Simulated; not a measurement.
# AlCu3: phonon calculation

System: AlCu3 (Fm-3m, 4 atoms in the cell).
Method: DFT PBEsol, scalar-relativistic, plane waves, PAW, no spin polarisation.

The structure derives from a Materials Project entry. It belongs to a series of runs on one base structure; here: phonons at volume × 0.98.

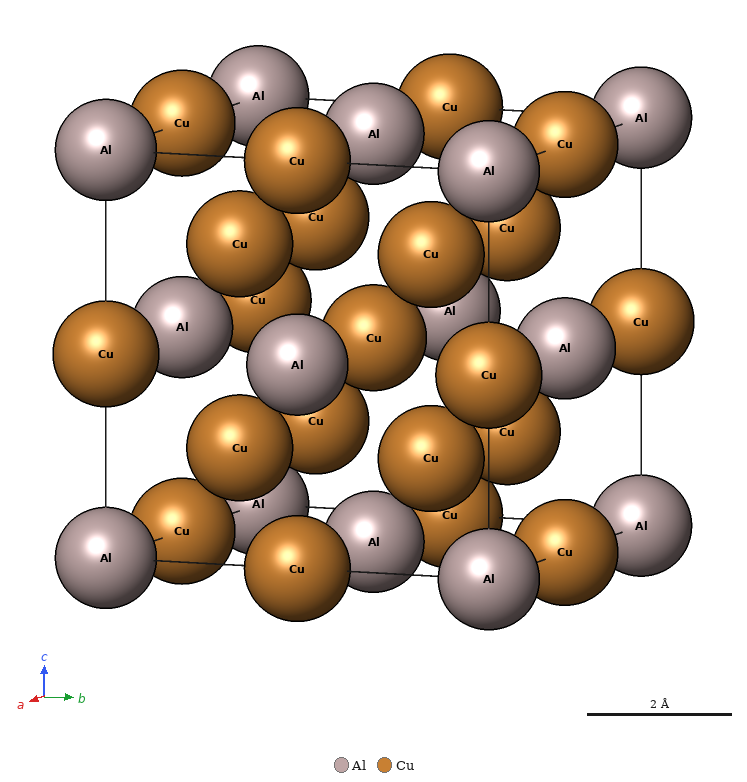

**Figure 1.** The input geometry (spheres-only view of the cell 4 times as large as that of the calculation, set on its symmetry axes, seen slightly off an axis). An atom can appear more than once, as a periodic image.

### Input file
```yaml
crystal:
  lattice:
    - [0.0, 2.8647053785, 2.8647053785]
    - [2.8647053785, 0.0, 2.8647053785]
    - [2.8647053785, 2.8647053785, 0.0]
  atoms:
    - { symbol: Al, position: [0.0, 0.0, 0.0] }
    - { symbol: Cu, position: [0.5, 0.5, 0.5] }
    - { symbol: Cu, position: [0.25, 0.25, 0.25] }
    - { symbol: Cu, position: [0.75, 0.75, 0.75] }
basis:
  ecutwfc: 420
kpoints:
  mp_grid: { grid: [12, 12, 12] }
hamiltonian:
  xc: pbesol
scf:
  occupations: { method: fermi_dirac, width: 0.15 }
output:
  eigenvalues: true
phonons:
  method: dfpt
  eigenvectors: true
  qmesh: [2, 2, 2]
  temperatures: { t_max: 1000, t_step: 100 }
  qpath:
    path:
      - [[0.0, 0.0, 0.0], [0.5, 0.0, 0.5], [0.625, 0.25, 0.625]]
      - [[0.375, 0.375, 0.75], [0.0, 0.0, 0.0], [0.5, 0.5, 0.5], [0.5, 0.25, 0.75], [0.5, 0.0, 0.5]]
    npoints: 8
```

Hardware: 2 threads of Intel Xeon (Sapphire Rapids), 32 GiB of memory available, shared host.

Command:
```bash
dft run input.yaml --threads 2 --pin off --max-ram 6144MiB --backend cpu --events-out ev --progress --plain --runs-dir out
```

### The program's output
```
Warning: phonons: the dynamical matrix that this run interpolates holds no multipole term above the dipole-dipole one, and a site of this crystal is no centre of inversion, so its interpolated transverse optical and acoustic branches and sound speeds can stay off near Gamma, and the density of states and the thermodynamics with them. What a run solves at a wave vector of phonons.qpoints, Gamma apart, where the deck admits one, is free of this, and under fd what a larger phonons.supercell samples
Engine: dft, x86_64-unknown-linux-gnu
Pseudopotentials: kind: paw
Pseudopotential: Al, paw, valence charge 3, recommended cutoff 420 eV (normal), Al.paw
Pseudopotential: Cu, paw, valence charge 19, recommended cutoff 420 eV (normal), Cu.paw
Functional definition: PBEsol
  exchange = pbesol_x
  correlation = pbesol_c
Crystal: 4 atoms, lattice volume = 47.019 Å³
Basis set: ecut = 420 eV, 941 PW (Γ), exchange–correlation on 60×60×60 points (8 copies of the dense FFT grid, shifted against one another)
Bands: 36, of which v1, the nominal top of the filled ones, is band 30 counted from 1 (29 counted from 0)
Symmetry: 48 space group operations
k-points: 72 of 1728
Non-local potential: Al, projectors of the file, l = 0: 2, l = 1: 2, l = 2: 1
Non-local potential: Cu, projectors of the file, l = 0: 3, l = 1: 2, l = 2: 3, l = 3: 1
PAW form: soft (Blöchl's): semilocal exchange-correlation on the pseudo side does not see the compensation charge
PAW frozen core: Al, regenerated for the run's functional, and the local potential with it (the file was generated under x = pbe(κ = 0.804, μ = 0.2195149727645171), c = pbe(β = 0.06672455060314922))
PAW frozen core: Cu, regenerated for the run's functional, and the local potential with it (the file was generated under x = pbe(κ = 0.804, μ = 0.2195149727645171), c = pbe(β = 0.06672455060314922))
PAW one-centre angular grid: Al, 110 points (default); XC on 64 Gauss nodes
PAW one-centre angular grid: Cu, 590 points (default); XC on 64 Gauss nodes
Initial density: superposition of atomic densities (neutral atoms: chi_scale 0, normalization atom), corrected by the library's trained network
Initial wavefunctions: pseudopotential atomic-orbital guess
Functional: x = pbesol(κ = 0.804, μ = 0.12345679012345678), c = pbesol(β = 0.046)
SCF iter   1: F=—  HF=-20291.619667 eV  |F-HF|=—  |Δ(HF+E_count)|=         —  Δρ=1.37e-2  dr2=4.41e-2  ethr=1.77e-3  ⟨swp⟩=5.2  Hψ=8852  notcnv=0
preconditioner: auto → Kerker (q_TF=auto, 2.841 Å⁻¹)  [metal: Δε(μ)=0.054 eV  Ē_g=9.038 eV  σ=0.150 eV  W_gap=0.09  n_scr=14 (ndim 8)  ℏωp=32.5 eV  f_vac=0.000  D(μ)=1.02/eV (n_scr^D=8)]
SCF iter   2: F=—  HF=-20291.609434 eV  |F-HF|=—  |Δ(HF+E_count)|=   1.02e-2  Δρ=9.72e-4  dr2=4.46e-4  ethr=7.36e-5  ⟨swp⟩=2.0  Hψ=4579  notcnv=0
SCF iter   3: F=—  HF=-20291.608936 eV  |F-HF|=—  |Δ(HF+E_count)|=   4.98e-4  Δρ=1.43e-3  dr2=6.01e-4  ethr=7.43e-7  ⟨swp⟩=2.0  Hψ=4559  notcnv=0
SCF iter   4: F=—  HF=-20291.608735 eV  |F-HF|=—  |Δ(HF+E_count)|=   2.01e-4  Δρ=3.46e-4  dr2=4.91e-5  ethr=7.43e-7  ⟨swp⟩=2.2  Hψ=3417  notcnv=0
SCF iter   5: F=—  HF=-20291.608727 eV  |F-HF|=—  |Δ(HF+E_count)|=   8.01e-6  Δρ=2.29e-4  dr2=2.51e-5  ethr=8.19e-8  ⟨swp⟩=2.0  Hψ=4089  notcnv=0
SCF iter   6: F=—  HF=-20291.608708 eV  |F-HF|=—  |Δ(HF+E_count)|=   1.90e-5  Δρ=5.22e-5  dr2=1.90e-6  ethr=4.19e-8  ⟨swp⟩=2.4  Hψ=3659  notcnv=0
SCF iter   7: F=—  HF=-20291.608714 eV  |F-HF|=—  |Δ(HF+E_count)|=   5.68e-6  Δρ=1.13e-5  dr2=1.08e-7  ethr=3.17e-9  ⟨swp⟩=2.0  Hψ=3846  notcnv=0
SCF iter   8: F=—  HF=-20291.608713 eV  |F-HF|=—  |Δ(HF+E_count)|=   3.45e-8  Δρ=3.13e-6  dr2=4.87e-9  ethr=1.79e-10  ⟨swp⟩=2.0  Hψ=3831  notcnv=0
SCF iter   9: F=—  HF=-20291.608713 eV  |F-HF|=—  |Δ(HF+E_count)|=   2.14e-9  Δρ=4.80e-7  dr2=1.11e-10  ethr=8.12e-12  ⟨swp⟩=2.0  Hψ=3449  notcnv=0
SCF iter  10: F=-20291.608713 eV  HF=-20291.608713 eV  |F-HF|=7.28e-12  |Δ(HF+E_count)|=  4.00e-11  Δρ=1.23e-7  dr2=6.47e-12  ethr=1.00e-12  ⟨swp⟩=5.2  Hψ=10960  notcnv=0
SCF 1 converged in 10 iterations: F = -20291.608713 eV  dr2 = 6.47e-12
  greatest PAW one-centre occupation: 1.000 electrons in one spin orbital (limit 2), on the Cu atom at site 1 (counted from 0), in its partial waves of l = 0
Initial density: read from a saved state, or passed on in memory by an earlier SCF of this step, an earlier step, the calling program or the single point that the run made first
iter 1 solved again at ethr=3.56e-9 eV; its pass at ethr=3.10e-3 eV (dr2=2.14e-6 eV) is discarded
SCF iter   1: F=—  HF=-20291.608713 eV  |F-HF|=—  |Δ(HF+E_count)|=         —  Δρ=2.82e-7  dr2=2.24e-11  ethr=3.56e-9  ⟨swp⟩=3.8  Hψ=16552  notcnv=0
eigensolver tolerance schedule: the retry pair's looser diagonalisation over-reported the residual by 95293.03 of it (diagonalisation noise at 0.12 of the residual, at the tolerance the schedule requests for it); recorded, not acted on — ethr = c·dr2/N_el stays at c = 1.0e-1
preconditioner: auto → Kerker (q_TF=auto, 2.841 Å⁻¹)  [metal: Δε(μ)=0.065 eV  Ē_g=9.092 eV  σ=0.150 eV  W_gap=0.11  n_scr=14 (ndim 8)  ℏωp=32.5 eV  f_vac=0.001  D(μ)=1.01/eV (n_scr^D=8)]
SCF iter   2: F=—  HF=-20291.608713 eV  |F-HF|=—  |Δ(HF+E_count)|=   1.48e-9  Δρ=2.98e-7  dr2=2.23e-11  ethr=1.00e-12  ⟨swp⟩=2.2  Hψ=4769  notcnv=0
iter 3 did not close the SCF: its close was put off for the readings that it lacked (scf_convergence_deferred on its scf_iter line)
SCF iter   3: F=-20291.608713 eV  HF=-20291.608713 eV  |F-HF|=3.64e-12  |Δ(HF+E_count)|=  1.09e-11  Δρ=1.39e-7  dr2=5.17e-12  ethr=1.00e-12  ⟨swp⟩=1.0  Hψ=2592  notcnv=0
iter 4 did not close the SCF: its close was put off for the readings that it lacked (scf_convergence_deferred on its scf_iter line)
SCF iter   4: F=-20291.608713 eV  HF=-20291.608713 eV  |F-HF|=3.64e-12  |Δ(HF+E_count)|=    0.00e0  Δρ=3.54e-8  dr2=3.45e-13  ethr=1.00e-12  ⟨swp⟩=1.0  Hψ=2592  notcnv=0
iter 5 did not close the SCF: its close was put off for the readings that it lacked (scf_convergence_deferred on its scf_iter line)
SCF iter   5: F=-20291.608713 eV  HF=-20291.608713 eV  |F-HF|=3.64e-12  |Δ(HF+E_count)|=  3.64e-12  Δρ=1.88e-8  dr2=8.70e-14  ethr=1.00e-12  ⟨swp⟩=1.0  Hψ=2592  notcnv=0
iter 6 did not close the SCF: its close was put off for the readings that it lacked (scf_convergence_deferred on its scf_iter line)
SCF iter   6: F=-20291.608713 eV  HF=-20291.608713 eV  |F-HF|=3.64e-12  |Δ(HF+E_count)|=  3.64e-12  Δρ=1.22e-8  dr2=3.86e-14  ethr=1.00e-12  ⟨swp⟩=1.0  Hψ=2592  notcnv=0
SCF iter   7: F=-20291.608713 eV  HF=-20291.608713 eV  |F-HF|=0.00e0  |Δ(HF+E_count)|=    0.00e0  Δρ=4.45e-9  dr2=4.60e-15  ethr=1.00e-12  ⟨swp⟩=1.0  Hψ=5473  notcnv=0
SCF 2 converged in 7 iterations: F = -20291.608713 eV  dr2 = 4.60e-15
phonons: the bands overlap, so this run is a metal and interpolates without the dipole-dipole term. If the crystal is really an insulator or semiconductor, its LO-TO splitting is missing
NSCF: frozen V_eff on 72 k-points
NSCF: frozen V_eff on 163 k-points
DFPT response loops at q = (0, 0, 0) (fractional): preconditioner auto → Kerker (q_TF=auto, 2.841 Å⁻¹) (partly filled bands, converged f_vac=0.001); β = 1.00, the filter's whole step (`scf.mixing.beta` (0.50) is not read by the response loops under this deck's `scf.mixing.preconditioner`; to damp them name `kerker` or `kerker_dos`, under which they read `scf.mixing.beta`, and type it under 1.00, their step now; both keys bind the ground state too); Broyden in place of MSR1
NSCF: frozen V_eff on 952 k-points
DFPT response loops at q = (0, 0, -0.5) (fractional): mixed as the last ones told, above
NSCF: frozen V_eff on 560 k-points
DFPT response loops at q = (0, -0.5, -0.5) (fractional): mixed as the last ones told, above
SCF converged after 10 iterations
Free energy (F): -20291.608713 eV
Harris-Foulkes:  -20291.608713 eV  (|F-HF|=7.28e-12)
Internal energy: -20291.532723 eV  (E = F + TS)
E sigma→0 (E₀):  -20291.570718 eV
Entropy (-TS):   -0.075990 eV (-18.998 meV/atom)
Fermi energy:    15.792771 eV
--- Per-component energies (eV) ---
  E_band       = -1133.579294
  E_kinetic    = 927.683272
  E_local      = -13761.818397  (includes V_loc(G=0)·N_el)
  E_nonlocal   = 1180.969129
  E_hartree    = 6122.404941
  E_xc         = -309.711941
  E_vxc        = -379.603866  (∫ρ·V_xc dr)
  E_paw        = -5330.327529  (= ΣΔE_a)
  E_vpaw       = -1345.619977  (= ΣTr[D̂ρ^β])
  E_aug_tail   = 0.000701  (compensation charges beyond the density's cutoff)
  E_ewald      = -9121.370643
  E_core_change = 0.637746  (= ΣΔE_core)
  E_smearing   = -0.075990  (= −TS)
  E_closure    = 0.000000  (closes the sum)
  Σ components = -20291.608713   (vs F -20291.608713, Δ=0.00e0)
--- Band table (eV; the first three rows and the last of 72) ---
  k-point 0: bands = ["-97.2072", "-97.2044", "-96.8882", "-54.7321", "-54.7321", "-54.7321", "-54.7231", "-54.7231", "-54.7231", "-54.4075", "-54.4075", "-54.4075", "4.8947", "10.9028", "10.9028", "11.0012", "11.0012", "11.0012", "11.8574", "11.8574", "11.8574", "12.9330", "12.9330", "12.9330", "13.1308", "13.1308", "13.2458", "13.2458", "19.5116", "19.5116", "19.5116", "20.0009", "20.0009", "20.0009", "21.0637", "22.4183"]
  k-point 1: bands = ["-97.2071", "-97.2044", "-96.8881", "-54.7324", "-54.7320", "-54.7320", "-54.7232", "-54.7232", "-54.7228", "-54.4076", "-54.4075", "-54.4075", "4.9930", "10.8760", "10.8760", "10.9604", "11.0719", "11.0719", "11.8489", "11.8489", "11.8607", "12.8557", "12.8742", "12.8742", "13.1637", "13.1637", "13.2382", "13.2382", "18.1543", "19.1300", "19.1300", "20.2527", "20.4377", "20.4377", "21.6272", "22.3253"]
  k-point 2: bands = ["-97.2070", "-97.2046", "-96.8882", "-54.7327", "-54.7318", "-54.7318", "-54.7237", "-54.7237", "-54.7223", "-54.4079", "-54.4073", "-54.4073", "5.2856", "10.8394", "10.8675", "10.8675", "11.2041", "11.2041", "11.8239", "11.8273", "11.8273", "12.6663", "12.7486", "12.7486", "13.1947", "13.1947", "13.2366", "13.2366", "16.5700", "18.7068", "18.7068", "20.0456", "20.6583", "20.6583", "21.8881", "22.2184"]
  k-point 71: bands = ["-97.2056", "-97.2056", "-96.8884", "-54.7390", "-54.7339", "-54.7288", "-54.7288", "-54.7185", "-54.7184", "-54.4080", "-54.4080", "-54.4055", "9.0302", "9.8473", "9.8473", "10.3645", "11.6930", "11.7321", "11.7681", "11.7681", "12.0406", "12.0406", "12.4802", "12.6200", "13.1743", "13.1743", "13.3460", "13.3560", "13.5341", "13.7511", "13.7511", "21.4088", "21.4088", "21.5087", "21.6063", "27.0389"]
--- Phonons (Γ-DFPT): 3 representative perturbations + reference (Σ response iterations 11) ---
  ASR residual: 1.888e-4 → 0.000e0 eV/Å²; symmetrization residual: 2.386e-6 eV/Å²
  ASR residual per site (eV/Å²): 7.53e-6 1.89e-4 9.92e-5 9.92e-5
  Γ frequencies (cm⁻¹): 0.00 0.00 0.00 170.54 170.54 170.54 203.84 203.84 203.84 309.54 309.54 309.54
--- Phonons (arbitrary-q DFPT): 3 irreducible q on the 2×2×2 mesh ---
  q = [0.0000, 0.0000, 0.0000] (star 1, of the zone-centre solve; hermiticity 6.09e-7, symmetrization 5.68e-12): -0.00 -0.00 -0.00 170.54 170.54 170.54 203.84 203.84 203.84 309.54 309.54 309.54
  q = [0.0000, 0.0000, -0.5000] (star 4, 3 solved perturbations on 476 of 1728 k-point pairs; hermiticity 2.95e-7, symmetrization 2.11e-12): 89.76 89.76 106.64 106.64 137.13 153.45 217.80 225.98 225.98 313.90 313.90 316.39
  q = [0.0000, -0.5000, -0.5000] (star 3, 6 solved perturbations in 1329 linear systems a pass and spin channel, the states on 280 of 1728 k-point pairs; hermiticity 3.50e-7, symmetrization 9.72e-13): -30.23 -30.23 172.68 172.68 182.36 183.19 183.98 201.28 201.28 306.28 325.65 325.65
  sum rule: each row above includes the acoustic sum rule's correction from the zone centre's row sums; it moved no ω² by more than (0.90 cm⁻¹)²
  mesh force constants: q→R imaginary residual 3.44e-17; ASR residual 1.888e-4 → 0.000e0 eV/Å²; symmetrization residual 8.882e-15 eV/Å²
  interpolated dispersion: 50 rows × 12 modes
  density of states and harmonic sums: on the 20×20×20 q-mesh, interpolated from the force constants of a 2×2×2 supercell (no non-analytic term)
  largest difference from the sums on the solved wave vectors: F 2.37e-1 eV, S 3.20e-4 and C_V 8.25e-5 eV/K
  zero-point energy: 0.141556 eV/cell   skipped modes (ω ≤ 0): 58, of them read as no rigid motion or as one in doubt: 55 (1.688e-1 modes/cell left out, lowest -33.09 cm⁻¹)   left out of the sums: 1.41e-2 of the cell's modes: C_V's classical limit lies that fraction below 3 k_B per atom; for a crystal, a wire or a layer, F and S can be off by more, and a phonons.interpolated_qmesh denser along its periods is the remedy for the sampling
```

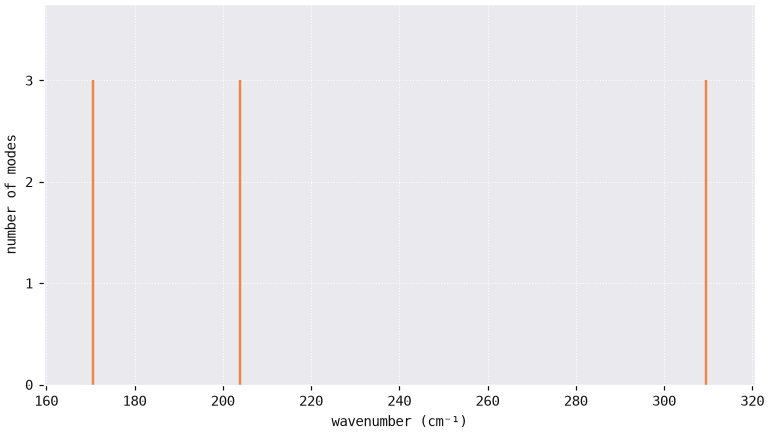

**Figure 2.** Optical phonons at the zone centre (no LO–TO term); neighbouring modes closer than 3 cm⁻¹ are counted in one stick. 9 modes from 171 to 310 cm⁻¹, none imaginary.

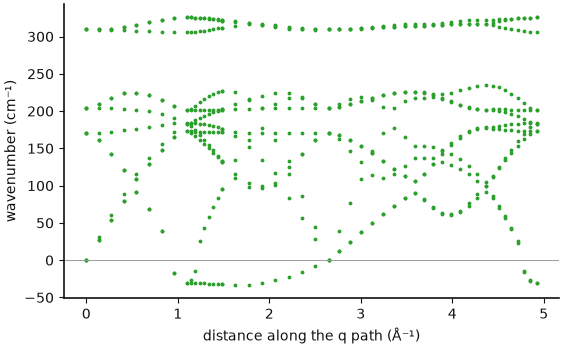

**Figure 3.** Phonon frequencies along the path of the input (imaginary ones negative). The highest is 326 cm⁻¹; the lowest is 33i cm⁻¹, so the structure is dynamically unstable.

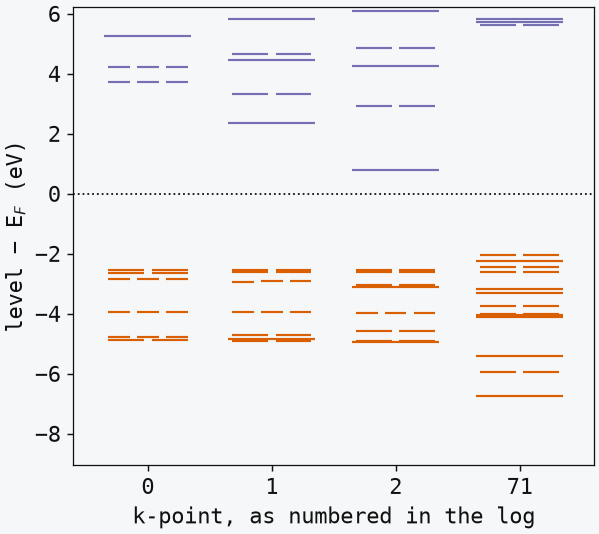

**Figure 4.** Kohn–Sham levels near the Fermi level (dotted) at the few k-points that the log prints; levels within 0.02 eV of each other stand side by side. The system is metallic on the full mesh.

### Summary

| quantity | value |
| --- | --- |
| outcome | converged |
| space group (tolerance 0.01 Å) | Fm-3m (225) |
| electrons treated | 60 |
| free energy | −20291.6087 eV |
| Fermi energy | 15.793 eV |
| gap on the k-point mesh | none (metallic) |
| wall time | 4.6 min (CPU time 8.9 min) |
| peak memory | 2.3 GiB |

### Remarks

Results are sensitive to the k-point mesh.
